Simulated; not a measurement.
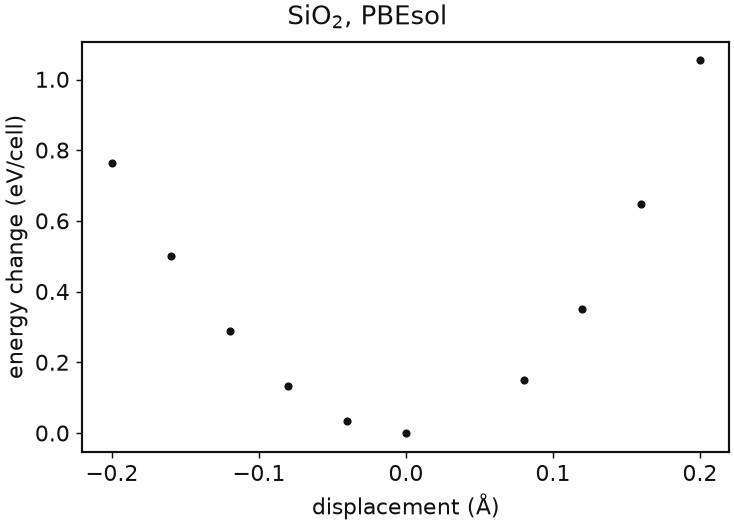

The plot gives the computed energy change against displacement for SiO₂, space group P3_121 (No. 152).

Starting cell:
```xyz
9
Lattice="4.2847 -2.4737 0.0000 4.2847 2.4737 0.0000 0.0001 0.0000 5.4405" Properties=species:S:1:pos:R:3 pbc="T T T"
Si    2.0151   -1.1628    0.9068
Si    4.2848   -0.1465    2.7203
Si    6.5544   -1.1628    4.5338
O     3.6614    0.7932    3.8875
O     5.4289   -1.0930    3.3666
O     3.1406   -1.0930    2.0740
O     1.7675    0.3013    0.2606
O     4.9081    0.7932    1.5531
O     6.8020    0.3013    5.1800
```

How it was computed, with an electronic-structure code: one atom of a crystal moved along a line, all else fixed, by plane-wave density functional theory with PAW datasets, free energies less that of the undisturbed cell, pressure positive in compression; scalar-relativistic. Level: PBEsol, no spin polarisation.

- wave cutoff: 420 eV
- k mesh: 6×6×4
- occupations: Gaussian
- smearing width: 0.05 eV
- k shift: (0, 0, 0) (mesh steps)
- start: relaxed
- moved atom: 1
- direction: (0, 1, 0) (Cartesian unit vector)

From this curve and the settings, what does the calculation give for the force along the direction (sum over moved atoms), pressure and gap on the k mesh at the same points?

The force along the direction (sum over moved atoms) falls from 7.2 eV/Å at displacement −0.20 Å to −11.6 eV/Å at 0.20 Å, and changes sign near 0.00 Å. The pressure goes from 2.002 GPa at displacement −0.20 Å to 2.733 GPa at 0.20 Å, not monotonically, with a low of 0.025 GPa at 0.00 Å. The gap on the k mesh stays open and runs from 5.311 eV at displacement −0.20 Å to 5.383 eV at 0.20 Å, with its largest value, 5.722 eV, at 0.00 Å.

```json
{"displacement (Å)": "-0.20", "force along the direction (sum over moved atoms) (eV/Å)": "7.2", "pressure (GPa)": "2.002", "gap on the k mesh (eV)": "5.311"}
{"displacement (Å)": "-0.16", "force along the direction (sum over moved atoms) (eV/Å)": "5.9", "pressure (GPa)": "1.347", "gap on the k mesh (eV)": "5.448"}
{"displacement (Å)": "-0.12", "force along the direction (sum over moved atoms) (eV/Å)": "4.6", "pressure (GPa)": "0.806", "gap on the k mesh (eV)": "5.564"}
{"displacement (Å)": "-0.08", "force along the direction (sum over moved atoms) (eV/Å)": "3.2", "pressure (GPa)": "0.393", "gap on the k mesh (eV)": "5.653"}
{"displacement (Å)": "-0.04", "force along the direction (sum over moved atoms) (eV/Å)": "1.7", "pressure (GPa)": "0.127", "gap on the k mesh (eV)": "5.706"}
{"displacement (Å)": "0.00", "force along the direction (sum over moved atoms) (eV/Å)": "0.0", "pressure (GPa)": "0.025", "gap on the k mesh (eV)": "5.722"}
{"displacement (Å)": "0.08", "force along the direction (sum over moved atoms) (eV/Å)": "-3.9", "pressure (GPa)": "0.393", "gap on the k mesh (eV)": "5.656"}
{"displacement (Å)": "0.12", "force along the direction (sum over moved atoms) (eV/Å)": "-6.2", "pressure (GPa)": "0.909", "gap on the k mesh (eV)": "5.579"}
{"displacement (Å)": "0.16", "force along the direction (sum over moved atoms) (eV/Å)": "-8.7", "pressure (GPa)": "1.680", "gap on the k mesh (eV)": "5.488"}
{"displacement (Å)": "0.20", "force along the direction (sum over moved atoms) (eV/Å)": "-11.6", "pressure (GPa)": "2.733", "gap on the k mesh (eV)": "5.383"}
```

Cost: 10 of the runs behind this (PBEsol single point; inputs of 9 atoms) took 18 to 31 s of wall time each (median 22 s), on 2 threads of Intel Xeon at 2.5 GHz (Skylake/Cascade Lake). Launch command: `dft run input.yaml --threads 2 --pin off --max-ram 5120MiB --backend cpu --events-out ev --progress --plain --runs-dir out`. The hosts were shared with other jobs. The program was a development build.
